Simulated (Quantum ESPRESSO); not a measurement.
# GaN: band-structure run (part 2 of 2)

The same run, continued: GaN (P6₃mc, 4 atoms in the cell); Kohn-Sham DFT of a periodic cell, PBEsol, PseudoDojo 0.4 SR PBEsol stringent, no spin polarisation (Quantum ESPRESSO 7.5); cutoff 1551.05 eV, 10×10×5 k-mesh, fermi-dirac of 0.05 eV. The structure derives from an entry of the Crystallography Open Database.

Geometry of the input (Å; fractional positions):
```
3.1800  0.0000  0.0000
-1.5900  2.7540  0.0000
0.0000  0.0000  5.1660
Ga 0.6667  0.3333  0.5000
Ga 0.3333  0.6667  0.0000
N  0.6667  0.3333  0.8750
N  0.3333  0.6667  0.3750
```

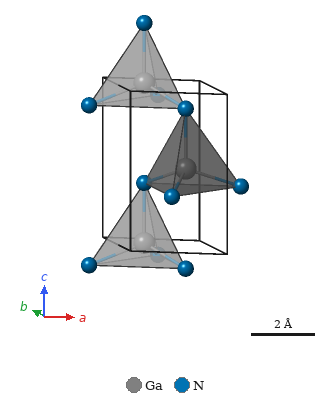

Figure 1. The structure as given in the input (polyhedral view of the cell of the calculation, seen slightly off an axis; polyhedra are completed across the faces of the cell).

**Log, continued**
```
  -129.9858-129.9857 -80.9019 -80.9016 -80.9016 -80.9013 -80.9013 -80.9000
    -3.9580  -3.2946  -1.7508  -1.7292  -1.6792  -1.6387  -1.6155  -1.5503
    -1.5156  -1.4626  -1.4102   0.1472   5.0723   8.4202   9.5334   9.9576
    11.2287  11.3859  15.5395  17.5091  19.4745  20.4038  21.9862  22.3095
    23.1913  24.1073  24.3910  26.7951

          k = 0.0000 0.2309 0.1231 (  6275 PWs)   bands (ev):

  -129.9858-129.9857 -80.9019 -80.9017 -80.9016 -80.9013 -80.9012 -80.9001
    -3.8621  -3.3198  -1.7478  -1.7226  -1.6895  -1.6493  -1.6077  -1.5204
    -1.5041  -1.4516  -1.4189  -0.2157   5.6561   8.5883   9.1478  10.0805
    11.0394  11.2331  15.7850  17.5769  19.3348  20.1333  21.7287  22.4095
    22.6505  23.8440  25.1900  27.3467

          k = 0.0000 0.2309 0.2462 (  6261 PWs)   bands (ev):

  -129.9858-129.9857 -80.9019 -80.9018 -80.9015 -80.9014 -80.9008 -80.9004
    -3.6347  -3.4238  -1.7317  -1.7086  -1.7033  -1.6752  -1.5775  -1.5326
    -1.4755  -1.4431  -1.2865  -0.8541   6.8796   8.0721   9.3562  10.2926
    10.4139  10.8523  16.5215  17.3655  19.1381  19.6384  21.5278  22.1307
    22.7383  23.2758  26.4930  27.9489

          k = 0.0000 0.3464 0.0000 (  6278 PWs)   bands (ev):

  -129.9858-129.9857 -80.9022 -80.9020 -80.9018 -80.9014 -80.9011 -80.9001
    -3.6599  -3.2455  -1.7275  -1.7075  -1.6355  -1.5753  -1.5625  -1.5227
    -1.4869  -1.4036  -1.2632   0.3881   5.5966   7.0050   8.1894   9.4361
    10.6426  11.0717  16.3987  17.5312  18.6310  20.1368  21.9697  22.3579
    23.1135  24.7708  24.7782  27.9962

          k = 0.0000 0.3464 0.1231 (  6272 PWs)   bands (ev):

  -129.9858-129.9857 -80.9023 -80.9020 -80.9017 -80.9014 -80.9010 -80.9002
    -3.5918  -3.2564  -1.7320  -1.6947  -1.6564  -1.5871  -1.5574  -1.5205
    -1.4804  -1.4132  -1.1888   0.0972   5.7839   7.3507   7.9680   9.5735
    10.6778  10.8913  16.1631  17.5950  18.8064  19.9797  21.6868  22.5928
    22.8265  24.5334  24.8242  28.3845

          k = 0.0000 0.3464 0.2462 (  6266 PWs)   bands (ev):

  -129.9857-129.9857 -80.9022 -80.9021 -80.9016 -80.9015 -80.9007 -80.9004
    -3.4394  -3.3113  -1.7271  -1.6958  -1.6609  -1.6195  -1.5458  -1.5289
    -1.4619  -1.4364  -0.9377  -0.4735   6.2548   6.9131   8.8999   9.9485
    10.1367  10.4485  16.3367  17.1470  19.1587  19.7430  21.5059  21.9972
    23.1903  23.9231  25.8260  27.4630

          k = 0.0000 0.4619 0.0000 (  6278 PWs)   bands (ev):

  -129.9857-129.9857 -80.9025 -80.9023 -80.9018 -80.9015 -80.9009 -80.9002
    -3.4576  -3.2196  -1.7256  -1.7028  -1.6149  -1.5598  -1.5273  -1.5155
    -1.4467  -1.3961  -0.7065   0.4752   5.4471   6.6473   7.2723   9.0561
     9.8848  10.8216  16.7030  17.3291  17.9358  20.2362  22.0702  22.1454
    23.7177  25.0659  25.4543  28.1915

          k = 0.0000 0.4619 0.1231 (  6296 PWs)   bands (ev):

  -129.9857-129.9857 -80.9025 -80.9024 -80.9018 -80.9015 -80.9008 -80.9003
    -3.4135  -3.2214  -1.7348  -1.6849  -1.6363  -1.5746  -1.5407  -1.4845
    -1.4446  -1.4053  -0.6392   0.3105   5.2536   6.4464   7.7985   9.2027
    10.1692  10.6236  16.1799  17.0334  18.8867  19.8386  21.9236  22.4804
    22.9461  25.0263  25.1478  28.8146

          k = 0.0000 0.4619 0.2462 (  6286 PWs)   bands (ev):

  -129.9857-129.9857 -80.9025 -80.9025 -80.9017 -80.9016 -80.9006 -80.9004
    -3.3187  -3.2457  -1.7380  -1.7032  -1.6380  -1.5816  -1.5277  -1.4857
    -1.4371  -1.4231  -0.4232  -0.0649   5.3064   5.7825   9.0926   9.6038
    10.1120  10.1421  15.9526  16.6435  19.2881  19.7629  21.6815  21.7936
    23.3293  24.3420  25.9431  27.5772

          k = 0.0000-0.5774 0.0000 (  6280 PWs)   bands (ev):

  -129.9857-129.9857 -80.9026 -80.9024 -80.9019 -80.9015 -80.9008 -80.9003
    -3.3926  -3.2129  -1.7293  -1.7032  -1.6073  -1.5633  -1.5106  -1.5044
    -1.4278  -1.3922  -0.2458   0.3108   5.1870   6.3967   7.4079   8.9185
     9.4249  10.7277  16.6923  17.2818  17.7052  20.3468  22.0433  22.0782
    24.0861  25.1073  25.7293  28.4780

          k = 0.0000-0.5774 0.1231 (  6286 PWs)   bands (ev):

  -129.9857-129.9857 -80.9026 -80.9025 -80.9018 -80.9015 -80.9008 -80.9003
    -3.3571  -3.2117  -1.7393  -1.6836  -1.6302  -1.5792  -1.5250  -1.4690
    -1.4270  -1.4011  -0.2090   0.2484   4.9648   5.9621   8.0633   9.0682
     9.8405  10.5237  16.1856  16.7419  18.9737  19.7837  22.0308  22.4087
    22.8853  25.2982  25.3806  29.2081

          k = 0.0000-0.5774 0.2462 (  6276 PWs)   bands (ev):

  -129.9857-129.9857 -80.9026 -80.9026 -80.9017 -80.9016 -80.9006 -80.9004
    -3.2817  -3.2261  -1.7441  -1.7085  -1.6322  -1.5699  -1.5181  -1.4688
    -1.4237  -1.4155  -0.0941   0.0846   4.8872   5.2737   9.2715   9.4781
    10.0292  10.0730  15.7988  16.4346  19.3092  19.7061  21.6423  21.8046
    23.3423  24.4714  26.1806  27.7789

          k = 0.1000 0.1732 0.0000 (  6297 PWs)   bands (ev):

  -129.9858-129.9857 -80.9018 -80.9017 -80.9015 -80.9014 -80.9013 -80.9000
    -4.0373  -3.3100  -1.7574  -1.7398  -1.6900  -1.6807  -1.6329  -1.5422
    -1.5209  -1.4597  -1.4106   0.0865   4.9408   8.9864   9.5872  10.3141
    11.3484  11.3678  15.2867  17.4213  20.0381  20.0886  22.3616  22.3967
    22.5349  24.0640  25.1453  25.7464

          k = 0.1000 0.1732 0.1231 (  6265 PWs)   bands (ev):

  -129.9858-129.9857 -80.9018 -80.9016 -80.9015 -80.9013 -80.9012 -80.9001
    -3.9353  -3.3394  -1.7523  -1.7343  -1.6899  -1.6867  -1.6308  -1.5121
    -1.5047  -1.4702  -1.4163  -0.2884   5.5722   9.1644   9.3204  10.2020
    11.1575  11.2199  15.6490  17.4705  19.6736  20.0957  21.7501  22.2748
    22.5821  23.6885  26.0696  26.2211

          k = 0.1000 0.1732 0.2462 (  6267 PWs)   bands (ev):

  -129.9858-129.9857 -80.9018 -80.9017 -80.9015 -80.9014 -80.9008 -80.9004
    -3.6903  -3.4574  -1.7351  -1.7185  -1.7107  -1.6950  -1.5867  -1.5233
    -1.4721  -1.4484  -1.3411  -0.9327   6.9302   8.3193   9.6848  10.3254
    10.5837  10.8569  16.5217  17.3203  19.2440  19.6863  21.4867  22.0572
    22.6557  23.0892  27.3123  27.4939

          k = 0.1000 0.2887 0.0000 (  6277 PWs)   bands (ev):

  -129.9858-129.9857 -80.9021 -80.9019 -80.9017 -80.9014 -80.9012 -80.9001
    -3.7580  -3.2603  -1.7245  -1.7215  -1.6452  -1.6184  -1.5600  -1.5064
    -1.4984  -1.4458  -1.3635   0.3125   5.4297   7.6711   8.4824   9.5283
    10.9084  10.9574  16.3141  18.1348  18.9813  19.7814  21.7021  22.3783
    22.7253  24.7499  25.0363  26.2967

          k = 0.1000 0.2887 0.1231 (  6269 PWs)   bands (ev):

  -129.9858-129.9857 -80.9021 -80.9019 -80.9017 -80.9014 -80.9011 -80.9001
    -3.6796  -3.2756  -1.7248  -1.7120  -1.6613  -1.6294  -1.5493  -1.5259
    -1.4821  -1.4399  -1.3095  -0.0104   5.8295   7.9138   8.3017   9.5301
    10.7429  10.9061  16.3327  18.1894  18.8563  19.7641  21.4750  22.2042
    22.7912  24.2604  25.4671  26.8224

          k = 0.1000 0.2887 0.2462 (  6275 PWs)   bands (ev):

  -129.9858-129.9857 -80.9021 -80.9020 -80.9016 -80.9015 -80.9007 -80.9004
    -3.5009  -3.3458  -1.7149  -1.6898  -1.6800  -1.6513  -1.5566  -1.5492
    -1.4621  -1.4452  -1.0799  -0.6163   6.6191   7.4257   9.0473   9.7936
    10.2052  10.3969  16.7721  17.6497  19.0570  19.5914  21.2762  21.7886
    23.0943  23.6587  26.4303  27.4161

          k = 0.1000 0.4041 0.0000 (  6279 PWs)   bands (ev):

  -129.9857-129.9857 -80.9024 -80.9022 -80.9018 -80.9015 -80.9010 -80.9002
    -3.5131  -3.2270  -1.7278  -1.7002  -1.6070  -1.5657  -1.5551  -1.5166
    -1.4654  -1.4119  -0.9387   0.5033   5.7221   6.7627   7.5484   8.8215
    10.2376  10.5850  17.0803  17.8999  18.1142  20.0528  21.5575  22.4096
    22.9747  25.1118  25.5038  27.5468

          k = 0.1000 0.4041 0.1231 (  6274 PWs)   bands (ev):

  -129.9857-129.9857 -80.9024 -80.9022 -80.9018 -80.9015 -80.9009 -80.9002
    -3.4617  -3.2310  -1.7200  -1.6997  -1.6345  -1.5707  -1.5549  -1.5097
    -1.4561  -1.4232  -0.8636   0.2799   5.6140   6.8822   7.7793   8.9356
    10.2967  10.5032  16.5982  17.8285  18.6667  19.9349  21.4693  22.0540
    23.0559  24.6889  25.6103  27.8152

          k = 0.1000 0.4041 0.2462 (  6264 PWs)   bands (ev):

  -129.9857-129.9857 -80.9024 -80.9023 -80.9017 -80.9016 -80.9006 -80.9004
    -3.3503  -3.2628  -1.7187  -1.6900  -1.6511  -1.6027  -1.5414  -1.5173
    -1.4455  -1.4344  -0.6186  -0.1951   5.7840   6.3015   8.9178   9.4123
     9.7765  10.2944  16.5164  17.2586  19.2629  19.8950  21.3038  21.4272
    23.3894  24.1341  26.1931  27.3302

          k = 0.1000 0.5196 0.0000 (  6275 PWs)   bands (ev):

  -129.9857-129.9857 -80.9026 -80.9024 -80.9019 -80.9016 -80.9008 -80.9003
    -3.3875  -3.2151  -1.7371  -1.6944  -1.5915  -1.5614  -1.5191  -1.5115
    -1.4410  -1.4038  -0.3416   0.4294   5.3536   6.5242   7.3938   8.5075
     9.5244  10.3681  17.3149  17.5479  17.7974  20.2548  21.6737  22.0863
    23.9749  25.1933  25.5037  28.7869

          k = 0.1000 0.5196 0.1231 (  6285 PWs)   bands (ev):

  -129.9857-129.9857 -80.9026 -80.9024 -80.9019 -80.9016 -80.9008 -80.9003
    -3.3523  -3.2131  -1.7288  -1.6931  -1.6242  -1.5652  -1.5345  -1.4785
    -1.4385  -1.4156  -0.2903   0.3385   5.1366   6.1315   7.9539   8.7422
     9.8698  10.1777  16.5425  17.4256  18.9025  19.7928  21.5961  21.8705
    23.5665  25.0400  25.5963  28.8085

          k = 0.1000 0.5196 0.2462 (  6279 PWs)   bands (ev):

  -129.9857-129.9857 -80.9026 -80.9025 -80.9018 -80.9017 -80.9006 -80.9004
    -3.2781  -3.2251  -1.7282  -1.6959  -1.6434  -1.5785  -1.5197  -1.4813
    -1.4346  -1.4275  -0.1326   0.1102   5.0786   5.4682   8.7821   9.4511
     9.5767  10.2353  16.2483  16.9510  19.3992  19.8993  21.0449  21.4685
    23.6663  24.4521  26.3209  27.6229

          k = 0.2000 0.3464 0.0000 (  6266 PWs)   bands (ev):

  -129.9858-129.9857 -80.9022 -80.9022 -80.9018 -80.9016 -80.9010 -80.9002
    -3.5346  -3.2304  -1.7401  -1.6766  -1.6117  -1.5818  -1.5676  -1.5061
    -1.4726  -1.4305  -1.0077   0.5106   5.8190   7.2678   7.3197   8.6624
    10.2666  10.3915  17.3785  18.1588  19.1875  19.2426  21.4559  22.0490
    22.5411  25.5392  25.6052  26.5367

          k = 0.2000 0.3464 0.1231 (  6259 PWs)   bands (ev):

  -129.9857-129.9857 -80.9023 -80.9022 -80.9018 -80.9016 -80.9009 -80.9002
    -3.4803  -3.2351  -1.7218  -1.6896  -1.6237  -1.6089  -1.5328  -1.5302
    -1.4538  -1.4458  -0.9315   0.2661   5.8268   7.1315   7.8903   8.5936
    10.0192  10.5736  17.1567  18.0925  19.3466  19.3768  21.2811  21.5609
    22.8017  25.0024  25.8573  26.9162

          k = 0.2000 0.3464 0.2462 (  6269 PWs)   bands (ev):

  -129.9857-129.9857 -80.9023 -80.9022 -80.9018 -80.9017 -80.9007 -80.9004
    -3.3622  -3.2693  -1.6946  -1.6833  -1.6508  -1.6287  -1.5556  -1.5405
    -1.4458  -1.4406  -0.6811  -0.2407   6.0810   6.5981   8.8496   9.1185
     9.5060  10.3180  17.1452  17.6966  19.5485  19.5714  21.0160  21.1015
    23.2609  24.1045  26.5030  27.1479

          k = 0.2000 0.4619 0.0000 (  6270 PWs)   bands (ev):

  -129.9857-129.9857 -80.9024 -80.9023 -80.9020 -80.9017 -80.9008 -80.9003
    -3.3786  -3.2193  -1.7587  -1.6493  -1.5741  -1.5634  -1.5482  -1.5181
    -1.4582  -1.4265  -0.4458   0.5699   5.7874   6.5885   7.4962   7.8240
     9.6799   9.7603  17.3647  18.2844  18.9259  19.9252  21.3048  22.1066
    22.9993  25.2795  25.6303  27.8787

          k = 0.2000 0.4619 0.1231 (  6278 PWs)   bands (ev):

  -129.9857-129.9857 -80.9024 -80.9023 -80.9020 -80.9017 -80.9008 -80.9003
    -3.3438  -3.2158  -1.7359  -1.6691  -1.6094  -1.5667  -1.5373  -1.5092
    -1.4489  -1.4420  -0.3796   0.4417   5.5529   6.3639   7.6877   8.3207
     9.4364  10.0883  17.2992  18.1808  19.0539  19.8723  21.1528  21.3513
    23.3797  25.2356  25.8482  27.6422

          k = 0.2000 0.4619 0.2462 (  6276 PWs)   bands (ev):

  -129.9857-129.9857 -80.9024 -80.9024 -80.9019 -80.9018 -80.9006 -80.9004
    -3.2721  -3.2237  -1.6938  -1.6789  -1.6480  -1.5964  -1.5336  -1.5191
    -1.4486  -1.4364  -0.1776   0.1354   5.4895   5.8358   8.0861   8.7432
     9.5544  10.2992  17.1743  17.7075  19.4666  20.0000  20.5110  20.9465
    23.7970  24.5855  26.4533  27.1298

          k = 0.2000 0.5774 0.0000 (  6276 PWs)   bands (ev):

  -129.9857-129.9857 -80.9025 -80.9023 -80.9021 -80.9017 -80.9007 -80.9004
    -3.3224  -3.2214  -1.7662  -1.6448  -1.5612  -1.5568  -1.5277  -1.5188
    -1.4618  -1.4243  -0.0222   0.4243   5.5979   6.5142   7.2024   8.0855
     9.1876   9.5636  17.0578  18.6684  18.7756  20.1142  21.4058  21.8686
    24.2601  24.5108  25.3308  29.7046

          k = 0.2000 0.5774 0.1231 (  6272 PWs)   bands (ev):

  -129.9857-129.9857 -80.9025 -80.9024 -80.9021 -80.9018 -80.9007 -80.9004
    -3.2955  -3.2140  -1.7419  -1.6638  -1.6084  -1.5441  -1.5412  -1.4821
    -1.4599  -1.4431   0.0141   0.3814   5.3778   6.0995   7.3288   8.7197
     9.1959   9.7297  17.0786  18.7207  18.8369  19.6644  21.1312  21.4786
    24.1421  24.8607  25.7596  28.6767

          k = 0.2000 0.5774 0.2462 (  6281 PWs)   bands (ev):

  -129.9857-129.9857 -80.9025 -80.9025 -80.9020 -80.9019 -80.9005 -80.9004
    -3.2418  -3.2108  -1.6972  -1.6690  -1.6599  -1.5876  -1.5133  -1.4917
    -1.4538  -1.4499   0.1188   0.2629   5.2223   5.4942   7.8048   8.5135
     9.7766  10.2252  17.0730  17.8107  19.5640  19.6198  20.6049  20.8934
    24.2673  24.7877  26.4829  27.2812

          k = 0.3000 0.5196 0.0000 (  6290 PWs)   bands (ev):

  -129.9857-129.9857 -80.9024 -80.9023 -80.9022 -80.9019 -80.9007 -80.9005
    -3.2886  -3.2329  -1.7792  -1.5932  -1.5590  -1.5532  -1.5413  -1.5280
    -1.4773  -1.4362   0.0712   0.4679   6.1181   6.2120   6.8276   8.2185
     9.0607   9.1061  16.8199  19.2315  19.7346  19.8633  21.4045  21.7572
    23.6832  24.8313  24.8903  29.1544

          k = 0.3000 0.5196 0.1231 (  6274 PWs)   bands (ev):

  -129.9857-129.9857 -80.9024 -80.9023 -80.9022 -80.9019 -80.9006 -80.9004
    -3.2665  -3.2217  -1.7528  -1.6294  -1.6022  -1.5557  -1.5117  -1.5103
    -1.4694  -1.4610   0.1067   0.4322   5.7758   6.0403   6.7973   8.7313
     8.9057   9.5776  17.2762  18.7517  19.5064  19.7715  21.0004  21.1829
    24.1849  25.2394  25.3371  28.2799

          k = 0.3000 0.5196 0.2462 (  6290 PWs)   bands (ev):

  -129.9857-129.9857 -80.9024 -80.9024 -80.9021 -80.9020 -80.9005 -80.9004
    -3.2249  -3.2080  -1.6837  -1.6619  -1.6479  -1.5949  -1.5091  -1.5071
    -1.4695  -1.4598   0.2052   0.3323   5.4662   5.5990   7.2536   8.0057
     9.8940  10.1947  17.9537  18.0154  18.9892  19.4763  20.6663  20.8547
    24.6859  25.4256  26.0455  26.7699

     the Fermi energy is    12.7860 ev

!    total energy              =   -1033.39059620 Ry
     estimated scf accuracy    <          2.3E-10 Ry
     smearing contrib. (-TS)   =      -0.00000000 Ry
     internal energy E=F+TS    =   -1033.39059620 Ry

     The total energy is F=E-TS. E is the sum of the following terms:
     one-electron contribution =    -776.79402634 Ry
     hartree contribution      =     400.24545476 Ry
     xc contribution           =    -113.88316565 Ry
     ewald contribution        =    -542.95885897 Ry

     convergence has been achieved in   9 iterations

     Forces acting on atoms (cartesian axes, Ry/au):

     atom    1 type  1   force =     0.00000000    0.00000000   -0.00517954
     atom    2 type  1   force =     0.00000000    0.00000000   -0.00517954
     atom    3 type  2   force =     0.00000000   -0.00000000    0.00517954
     atom    4 type  2   force =     0.00000000    0.00000000    0.00517954

     Total force =     0.010359     Total SCF correction =     0.000009

     Computing stress (Cartesian axis) and pressure

          total   stress  (Ry/bohr**3)                   (kbar)     P=        8.40
   0.00001110  -0.00000000  -0.00000000            1.63       -0.00       -0.00
   0.00000000   0.00001110  -0.00000000            0.00        1.63       -0.00
  -0.00000000  -0.00000000   0.00014901           -0.00       -0.00       21.92

=------------------------------------------------------------------------------=
   JOB DONE.
=------------------------------------------------------------------------------=
```

**Key numbers**

| quantity | value |
| --- | --- |
| outcome | converged |
| space group (tolerance 0.01 Å) | P6₃mc (186) |
| electrons treated | 52 |
| free energy | −14059.9953 eV |
| Fermi energy | 12.786 eV |
| gap on the k-point mesh | 1.94 eV |
| gap on the band path | 1.94 eV |
| pressure | 0.84 GPa |
| largest force (length of the vector) | 0.133 eV/Å |
| hardware | 1 thread of Arm Neoverse V1, 24 GiB of memory available, shared host |
| wall time | 4.4 min |
| peak memory | 0.26 GiB |
